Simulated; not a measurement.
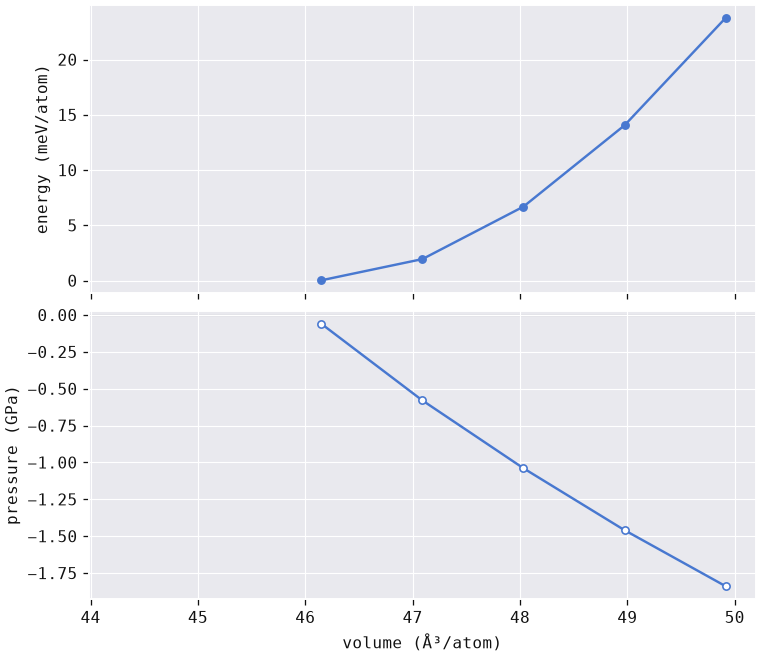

The figure shows the energy and pressure against volume for SnTe, space group F-43m (No. 216).

Cell as given: a = 5.107 Å, b = 5.107 Å, c = 5.107 Å, α = 60.00°, β = 60.00°, γ = 60.00°; 2 atoms.

Computed with an electronic-structure code: plane-wave DFT, no spin polarisation; energies at scaled volumes of the given cell, shape and fractions fixed, counted from the fit's minimum, third-order Birch-Murnaghan fit. Level: PBE0.

- k mesh: 4×4×4
- occupations: Fermi–Dirac
- smearing width: 0.05 eV
- potentials: built-in PAW
- wave cutoff: 420 eV
- density cutoff: 1680 eV

The points at volume 44.27 Å³/atom and 45.21 Å³/atom are left out of the plot. What values does the calculation give there?

```csv
volume (Å³/atom),energy (meV/atom),pressure (GPa)
44.27,6.03,1.12
45.21,1.27,0.50
```

Run time: the PBE0 equation of state behind this (2 atoms in its input) took 1.7 min of wall time on 2 threads of AMD EPYC 7R13 (Zen 3). The host was shared, so the time is rough. The program was a development build.
